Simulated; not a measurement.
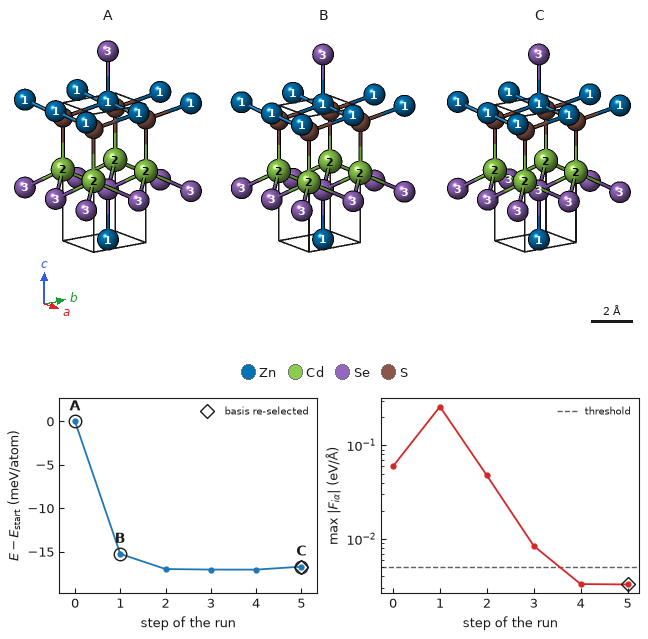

Frames of a relaxation of solid ZnCdSeS (set up in P3m1), marked on the history of the run. Style: ball-and-stick. Shown: the cell of the calculation, slightly off an axis.

The calculation used an electronic-structure code, DFT PBEsol, scalar-relativistic, plane waves, PAW. (plane-wave cutoff 420 eV; k-point mesh 12 × 12 × 6; occupations gaussian; smearing width 0.02 eV; no spin polarisation; cell and atoms relaxed; force threshold 0.005 eV/Å; at most 80 steps)

> What happens along the run?

The Cd atom moves most relative to the cell: 0.014 Å along +c. By element the largest moves are Cd 0.014 Å, Se 0.013 Å, Zn 0.001 Å. S stays in place. The volume changes by −6.1 %, with a = b 4.108 → 4.011 Å (−2.4 %), c 6.828 → 6.722 Å (−1.5 %). Among the contacts that change: S–Zn 2.463 → 2.407 Å, Cd–S 2.560 → 2.507 Å, Se–Zn 2.486 → 2.436 Å, Cd–Se 2.621 → 2.574 Å. The space group stays P3m1 (No. 156). After 4 accepted moves (5 points after the start) the energy has fallen by 16.7 meV per atom. The largest force component goes from 0.06 to 0.0033 eV/Å. Pressure: −3.34 GPa at the start and 0.00 GPa at the end. The SCF was repeated once at an unchanged geometry on a basis and grid sized afresh for the cell, which shifted the energy by 0.3 meV per atom at most. Cost: 2.8 min on 1 thread of Arm Neoverse V2, on a shared host, peak memory 0.55 GiB. Energy changes below include the shifts from bases selected anew. From step 0 to 1: the Se atom moves most (0.02 Å), volume −5.7 %, energy −15.2 meV per atom. From step 1 to 5: the Se atom moves most (0.03 Å), volume −0.4 %, energy −1.5 meV per atom.
